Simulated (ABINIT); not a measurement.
# Geometry relaxation, with input and output: ZrB2 (part 3 of 3)

Continued. System: ZrB2 (P6/mmm, 3 atoms in the cell). Method: Kohn-Sham DFT of a periodic cell, r2SCAN, JTH PAW PBE v2.0, no spin polarisation (ABINIT 10.8.3); cutoff 544.23 eV, 7×7×6 k-mesh, fermi-dirac of 0.05 eV. The structure derives from an entry of the Crystallography Open Database.

Log, continued
```
 Cartesian coordinates (xcart) [bohr]
  5.38626160560370E-46 -3.34978632707014E-29  0.00000000000000E+00
  2.99382157807010E+00  1.72848369403554E+00  3.35141434854620E+00
  3.86079669534034E-17  3.45696738807108E+00  3.35141434854620E+00
 Reduced coordinates (xred)
 -3.22998546705918E-30 -6.45997093411836E-30  0.00000000000000E+00
  6.66666666666666E-01  3.33333333333333E-01  5.00000000000000E-01
  3.33333333333333E-01  6.66666666666666E-01  5.00000000000000E-01
 Cartesian forces (fcart) [Ha/bohr]; max,rms= 5.94996E-29 2.62919E-29 (free atoms)
 -9.36875729223392E-30 -3.13725163583687E-29 -0.00000000000000E+00
  2.43587689598082E-29  5.94995999900096E-29 -0.00000000000000E+00
 -1.49900116675743E-29 -2.81270836316409E-29 -0.00000000000000E+00
 Gradient of E wrt nuclear positions in reduced coordinates (gred)
  5.60967754823831E-29  1.34632261157719E-28  0.00000000000000E+00
 -1.45851616254196E-28 -2.35606457026009E-28 -0.00000000000000E+00
  8.97548407718129E-29  1.00974195868289E-28  0.00000000000000E+00
 Scale of Primitive Cell (acell) [bohr]
  5.98764315614021E+00  5.98764315622090E+00  6.70282869709240E+00
 Real space primitive translations (rprimd) [bohr]
  5.98764315614021E+00  0.00000000000000E+00  0.00000000000000E+00
 -2.99382157807010E+00  5.18545108210663E+00  0.00000000000000E+00
  0.00000000000000E+00  0.00000000000000E+00  6.70282869709240E+00
 Unitary Cell Volume (ucvol) [Bohr^3]=  2.08113652749283E+02
 Angles (23,13,12)= [degrees]
  9.00000000000000E+01  9.00000000000000E+01  1.19999999999554E+02
 Lengths [Bohr]
  5.98764315614021E+00  5.98764315622090E+00  6.70282869709240E+00
 Stress tensor in cartesian coordinates (strten) [Ha/bohr^3]
  3.01341559966542E-06  0.00000000000000E+00  0.00000000000000E+00
  0.00000000000000E+00  3.01341524125941E-06  0.00000000000000E+00
  0.00000000000000E+00  0.00000000000000E+00  1.01033325742260E-06
 Total energy (etotal) [Ha]= -3.97173365421332E+01

 Difference of energy with previous step (new-old):
           Absolute (Ha)=-5.18345E-07
           Relative     =-1.30508E-08

--- Iteration: ( 5/60) Internal Cycle: (1/1)
--------------------------------------------------------------------------------

---SELF-CONSISTENT-FIELD CONVERGENCE--------------------------------------------

--- !BeginCycle
iteration_state: {dtset: 1, itime: 5, icycle: 1, }
solver: {iscf: 17, nstep: 100, nline: 4, wfoptalg: 10, }
tolerances: {tolvrs: 1.00E-07, }
...

     iter   Etot(hartree)      deltaE(h)  residm     nres2
 ETOT  1  -39.717336831325    -3.972E+01 2.738E-05 1.172E-04
 ETOT  2  -39.717336609080     2.222E-07 1.134E-06 5.359E-06
 ETOT  3  -39.717336626011    -1.693E-08 4.791E-06 7.422E-07
 ETOT  4  -39.717336627696    -1.685E-09 7.081E-07 1.101E-08

 At SCF step    4       nres2   =  1.10E-08 < tolvrs=  1.00E-07 =>converged.

Result for kinetic energy density :

--------------------------------------------------------------------------------
 Total kinetic energy density [Ha/Bohr^3]
)     Maximum=    1.2618E+00  at reduced coord.    0.0000    0.0000    0.0000
)     Minimum=    9.1249E-03  at reduced coord.    0.6500    0.3250    0.0000
   Integrated=    1.5669E+01
--------------------------------------------------------------------------------

 Cartesian components of stress tensor (hartree/bohr^3)
  sigma(1 1)=  1.01184774E-07  sigma(3 2)=  0.00000000E+00
  sigma(2 2)=  1.01184415E-07  sigma(3 1)=  0.00000000E+00
  sigma(3 3)=  2.39943309E-07  sigma(2 1)=  0.00000000E+00

--- !ResultsGS
iteration_state: {dtset: 1, itime: 5, icycle: 1, }
comment   : Summary of ground state results
lattice_vectors:
- [  5.9867983,   0.0000000,   0.0000000, ]
- [ -2.9933991,   5.1847194,   0.0000000, ]
- [  0.0000000,   0.0000000,   6.7029967, ]
lattice_lengths: [   5.98680,    5.98680,    6.70300, ]
lattice_angles: [ 90.000,  90.000, 120.000, ] # degrees, (23, 13, 12)
lattice_volume:   2.0806014E+02
convergence: {deltae: -1.685E-09, res2:  1.101E-08, residm:  7.081E-07, diffor: null, }
etotal    :  -3.97173366E+01
entropy   :   0.00000000E+00
fermie    :   4.54970278E-01
cartesian_stress_tensor: # hartree/bohr^3
- [  1.01184774E-07,   0.00000000E+00,   0.00000000E+00, ]
- [  0.00000000E+00,   1.01184415E-07,   0.00000000E+00, ]
- [  0.00000000E+00,   0.00000000E+00,   2.39943309E-07, ]
pressure_GPa:  -4.3378E-03
xred      :
- [ -1.0098E-29,  -1.5586E-29,   0.0000E+00, Zr]
- [  6.6667E-01,   3.3333E-01,   5.0000E-01,  B]
- [  3.3333E-01,   6.6667E-01,   5.0000E-01,  B]
cartesian_forces: # hartree/bohr
- [ -0.00000000E+00,  -0.00000000E+00,  -0.00000000E+00, ]
- [  1.12440954E-29,  -6.49178150E-30,  -0.00000000E+00, ]
- [ -1.12440954E-29,   6.49178150E-30,  -0.00000000E+00, ]
force_length_stats: {min:   0.00000000E+00, max:   1.29835630E-29, mean:   8.65570866E-30, }
...

 Integrated electronic density in atomic spheres:
 ------------------------------------------------
 Atom  Sphere_radius  Integrated_density
    1        2.22030          9.11278816
    2        1.70617          1.81243255
    3        1.70617          1.81243255

---OUTPUT-----------------------------------------------------------------------

 Cartesian coordinates (xcart) [bohr]
 -1.38002574672485E-29 -8.08095199774364E-29  0.00000000000000E+00
  2.99339912562508E+00  1.72823979100269E+00  3.35149836224043E+00
 -3.31356937421019E-16  3.45647958200537E+00  3.35149836224043E+00
 Reduced coordinates (xred)
 -1.00981614948931E-29 -1.55860933184032E-29  0.00000000000000E+00
  6.66666666666666E-01  3.33333333333333E-01  5.00000000000000E-01
  3.33333333333333E-01  6.66666666666666E-01  5.00000000000000E-01
 Cartesian forces (fcart) [Ha/bohr]; max,rms= 1.12441E-29 6.12051E-30 (free atoms)
 -0.00000000000000E+00 -0.00000000000000E+00 -0.00000000000000E+00
  1.12440953835053E-29 -6.49178149634397E-30 -0.00000000000000E+00
 -1.12440953835053E-29  6.49178149634397E-30 -0.00000000000000E+00
 Gradient of E wrt nuclear positions in reduced coordinates (gred)
  0.00000000000000E+00  0.00000000000000E+00  0.00000000000000E+00
 -6.73161305788597E-29  6.73161305788597E-29 -0.00000000000000E+00
  6.73161305788597E-29 -6.73161305788597E-29 -0.00000000000000E+00
 Scale of Primitive Cell (acell) [bohr]
  5.98679825125017E+00  5.98679825133085E+00  6.70299672448086E+00
 Real space primitive translations (rprimd) [bohr]
  5.98679825125017E+00  0.00000000000000E+00  0.00000000000000E+00
 -2.99339912562508E+00  5.18471937300806E+00  0.00000000000000E+00
  0.00000000000000E+00  0.00000000000000E+00  6.70299672448086E+00
 Unitary Cell Volume (ucvol) [Bohr^3]=  2.08060139401110E+02
 Angles (23,13,12)= [degrees]
  9.00000000000000E+01  9.00000000000000E+01  1.19999999999554E+02
 Lengths [Bohr]
  5.98679825125017E+00  5.98679825133085E+00  6.70299672448086E+00
 Stress tensor in cartesian coordinates (strten) [Ha/bohr^3]
  1.01184773764612E-07  0.00000000000000E+00  0.00000000000000E+00
  0.00000000000000E+00  1.01184415277067E-07  0.00000000000000E+00
  0.00000000000000E+00  0.00000000000000E+00  2.39943309495588E-07
 Total energy (etotal) [Ha]= -3.97173366276960E+01

 Difference of energy with previous step (new-old):
           Absolute (Ha)=-8.55629E-08
           Relative     =-2.15430E-09

 At Broyd/MD step   5, gradients are converged :
  max grad (force/stress) = 2.3994E-05 < tolmxf= 2.0000E-04 ha/bohr (free atoms)

================================================================================

 ----iterations are completed or convergence reached----

 Mean square residual over all n,k,spin=   29.863E-10; max=  70.808E-08
 reduced coordinates (array xred) for    3 atoms
      -0.000000000000     -0.000000000000      0.000000000000
       0.666666666667      0.333333333333      0.500000000000
       0.333333333333      0.666666666667      0.500000000000
 rms dE/dt=  4.4877E-29; max dE/dt=  6.7316E-29; dE/dt below (all hartree)
    1       0.000000000000      0.000000000000      0.000000000000
    2      -0.000000000000      0.000000000000      0.000000000000
    3       0.000000000000     -0.000000000000      0.000000000000

 cartesian coordinates (angstrom) at end:
    1     -0.00000000000000    -0.00000000000000     0.00000000000000
    2      1.58403859934313     0.91454511175395     1.77353655447317
    3     -0.00000000000000     1.82909022350789     1.77353655447317

 cartesian forces (hartree/bohr) at end:
    1     -0.00000000000000    -0.00000000000000    -0.00000000000000
    2      0.00000000000000    -0.00000000000000    -0.00000000000000
    3     -0.00000000000000     0.00000000000000    -0.00000000000000
 frms,max,avg= 6.1205103E-30 1.1244095E-29   0.000E+00  0.000E+00  0.000E+00 h/b

 cartesian forces (eV/Angstrom) at end:
    1     -0.00000000000000    -0.00000000000000    -0.00000000000000
    2      0.00000000000000    -0.00000000000000    -0.00000000000000
    3     -0.00000000000000     0.00000000000000    -0.00000000000000
 frms,max,avg= 3.1472929E-28 5.7819463E-28   0.000E+00  0.000E+00  0.000E+00 e/A
 length scales=  5.986798251250  5.986798251331  6.702996724481 bohr
              =  3.168077198686  3.168077198729  3.547073108946 angstroms
 Fermi (or HOMO) energy (eV) =  12.38037   Average Vxc (eV)= -13.39199
 Eigenvalues (   eV  ) for nkpt=  32  k points:
 kpt#   1, nband= 13, wtk=  0.00340, kpt=  0.0000  0.0000  0.0000 (reduced coord)
 -37.84420  -15.32721  -14.74789  -14.74789   -1.03373    9.85737    9.85737    9.92095
   9.94838   16.20678   16.20678   16.98417   16.98417
 prteigrs : prtvol=0 or 1, do not print more k-points.

--- !EnergyTerms
iteration_state     : {dtset: 1, itime: 5, icycle: 1, }
comment             : Components of total free energy in Hartree
kinetic             :  1.56686040395051E+01
hartree             :  6.84796089016984E+00
xc                  : -8.89427275863523E+00
Ewald energy        : -4.82492434896970E+01
psp_core            :  2.07543463790326E+00
local_psp           : -3.19940189787018E+01
PAW spherical_terms :  2.48282734768188E+01
internal            : -3.97172621826370E+01
'-kT*entropy'       : -1.13328042061487E-04
total_energy        : -3.97173755106791E+01
total_energy_eV     : -1.08076484569775E+03
...

--- !EnergyTermsDC
iteration_state     : {dtset: 1, itime: 5, icycle: 1, }
comment             : '"Double-counting" decomposition of free energy'
band_energy         : -3.55512164788355E+00
Ewald energy        : -4.82492434896970E+01
psp_core            :  2.07543463790326E+00
xc_dc               : -4.62372931707444E+00
PAW spherical_terms :  1.46354365170977E+01
internal            : -3.97172232996540E+01
'-kT*entropy'       : -1.13328042061487E-04
total_energy_dc     : -3.97173366276961E+01
total_energy_dc_eV  : -1.08076378763789E+03
...

--- !EnergyTermsWithPAWCore
iteration_state     : {dtset: 1, itime: 5, icycle: 1, }
comment             : 'Components of total free energy, including PAW core contributions'
Total energy        : -3.64907447277477E+03
Total energy DC     : -3.64907443389179E+03
Total energy (eV)   : -9.92963749190238E+04
Total energy DC (eV): -9.92963738609639E+04
...

 Cartesian components of stress tensor (hartree/bohr^3)
  sigma(1 1)=  1.01184774E-07  sigma(3 2)=  0.00000000E+00
  sigma(2 2)=  1.01184415E-07  sigma(3 1)=  0.00000000E+00
  sigma(3 3)=  2.39943309E-07  sigma(2 1)=  0.00000000E+00

-Cartesian components of stress tensor (GPa)         [Pressure= -4.3378E-03 GPa]
- sigma(1 1)=  2.97695882E-03  sigma(3 2)=  0.00000000E+00
- sigma(2 2)=  2.97694828E-03  sigma(3 1)=  0.00000000E+00
- sigma(3 3)=  7.05937589E-03  sigma(2 1)=  0.00000000E+00

== END DATASET(S) ==============================================================
================================================================================

 -outvars: echo values of variables after computation  --------
            acell      5.9867982513E+00  5.9867982513E+00  6.7029967245E+00 Bohr
           etotal     -3.9717336628E+01
            fcart     -0.0000000000E+00 -0.0000000000E+00 -0.0000000000E+00
                       1.1244095384E-29 -6.4917814963E-30 -0.0000000000E+00
                      -1.1244095384E-29  6.4917814963E-30 -0.0000000000E+00
            rprim      1.0000000000E+00  0.0000000000E+00  0.0000000000E+00
                      -4.9999999999E-01  8.6602540379E-01  0.0000000000E+00
                       0.0000000000E+00  0.0000000000E+00  1.0000000000E+00
           strten      1.0118477376E-07  1.0118441528E-07  2.3994330950E-07
                       0.0000000000E+00  0.0000000000E+00  0.0000000000E+00
           xangst     -7.3027817513E-30 -4.2762556367E-29  0.0000000000E+00
                       1.5840385993E+00  9.1454511175E-01  1.7735365545E+00
                      -1.7534653984E-16  1.8290902235E+00  1.7735365545E+00
             xred     -1.0098161495E-29 -1.5586093318E-29  0.0000000000E+00
                       6.6666666667E-01  3.3333333333E-01  5.0000000000E-01
                       3.3333333333E-01  6.6666666667E-01  5.0000000000E-01
 Calculation completed.
```

Trajectory as extended XYZ (Å, eV, eV/Å), 5 frames, from step=0 to step=4
```
3
Lattice="3.1700 0.0000 0.0000 -1.5850 2.7453 0.0000 0.0000 0.0000 3.5330" Properties=species:S:1:pos:R:3:forces:R:3 step=0 energy=-1080.76323
Zr    0.0000    0.0000    0.0000    0.0000   0.0000   0.0000
B     1.5850    0.9151    1.7665    0.0000   0.0000   0.0000
B     0.0000    1.8302    1.7665    0.0000   0.0000   0.0000
3
Lattice="3.1703 0.0000 0.0000 -1.5852 2.7456 0.0000 0.0000 0.0000 3.5387" Properties=species:S:1:pos:R:3:forces:R:3 step=1 energy=-1080.76358
Zr    0.0000    0.0000    0.0000    0.0000   0.0000   0.0000
B     1.5852    0.9152    1.7694    0.0000   0.0000   0.0000
B     0.0000    1.8304    1.7694    0.0000   0.0000   0.0000
3
Lattice="3.1693 0.0000 0.0000 -1.5847 2.7447 0.0000 0.0000 0.0000 3.5460" Properties=species:S:1:pos:R:3:forces:R:3 step=2 energy=-1080.76377
Zr    0.0000    0.0000    0.0000    0.0000   0.0000   0.0000
B     1.5847    0.9149    1.7730    0.0000   0.0000   0.0000
B     0.0000    1.8298    1.7730    0.0000   0.0000   0.0000
3
Lattice="3.1685 0.0000 0.0000 -1.5843 2.7440 0.0000 0.0000 0.0000 3.5470" Properties=species:S:1:pos:R:3:forces:R:3 step=3 energy=-1080.76379
Zr    0.0000    0.0000    0.0000    0.0000   0.0000   0.0000
B     1.5843    0.9147    1.7735    0.0000   0.0000   0.0000
B     0.0000    1.8293    1.7735    0.0000   0.0000   0.0000
3
Lattice="3.1681 0.0000 0.0000 -1.5840 2.7436 0.0000 0.0000 0.0000 3.5471" Properties=species:S:1:pos:R:3:forces:R:3 step=4 energy=-1080.76379
Zr    0.0000    0.0000    0.0000    0.0000   0.0000   0.0000
B     1.5840    0.9145    1.7735    0.0000   0.0000   0.0000
B     0.0000    1.8291    1.7735    0.0000   0.0000   0.0000
```

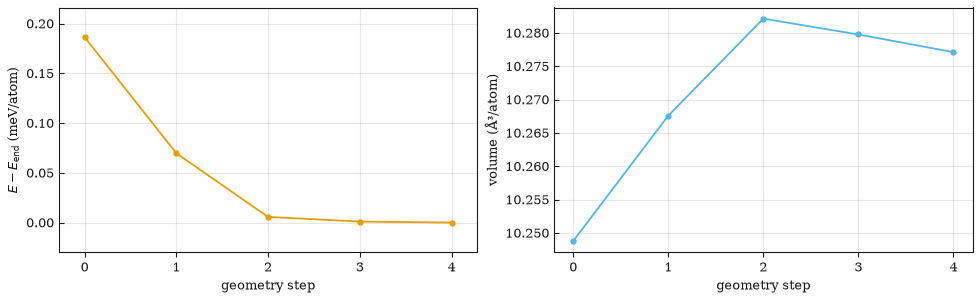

Progress of the relaxation, step by step (steps are counted from 0). The atoms keep their places relative to the cell (all moves are under 0.005 Å). The energy falls by 0.2 meV per atom in 4 geometry steps. All forces vanish by symmetry, so only the cell relaxes.

The run was set up as follows.

The input
```
pp_dirpath "./"
pseudos "Zr.GGA_PBE-JTH.xml, B.GGA_PBE-JTH.xml"

acell 5.9904318151 5.9904318151 6.6764023983
rprim
     1.0000000000     0.0000000000     0.0000000000
    -0.5000000000     0.8660254038     0.0000000000
     0.0000000000     0.0000000000     1.0000000000
ntypat 2
znucl 40 5
natom 3
typat 1 2 2
xred
     0.0000000000     0.0000000000     0.0000000000
     0.6666666667     0.3333333333     0.5000000000
     0.3333333333     0.6666666667     0.5000000000
chkprim 0
chksymtnons 0
tolsym 1.0e-6

ecut 544.227725 eV
pawecutdg 40.0
pawovlp -1

kptopt 1
ngkpt 7 7 6
nshiftk 1
shiftk 0.0 0.0 0.0

ixc -497498
usekden 1
pawxcdev 0

nband 13
occopt 3
tsmear 0.05 eV

nstep 100
tolvrs 1.0e-7

iomode 3
prtwf 0
prtden 0
prteig 0
prtebands 0
enunit 1

ionmov 2
ntime 60
tolmxf 0.0002
optcell 2
dilatmx 1.08
ecutsm 0.5
```

Run as:
```bash
abinit run.abi > log 2>&1
```

Results in brief

| quantity | value |
| --- | --- |
| outcome | converged |
| space group (tolerance 0.01 Å) | P6/mmm (191) |
| electrons treated | 18 |
| free energy | −1080.7638 eV |
| Fermi energy | 12.380 eV |
| gap on the k-point mesh | none (metallic) |
| pressure | 0.00 GPa |
| final volume | 30.83 Å³ |
| largest force (length of the vector) at the end | under 0.001 eV/Å |
| final cell | a = 3.168 Å, b = 3.168 Å, c = 3.547 Å, α = 90.00°, β = 90.00°, γ = 120.00° |
| hardware | 1 thread of AMD EPYC (Zen 3), 64 GiB of memory available, shared host |
| wall time | 4.3 min |
| peak memory | 0.14 GiB |
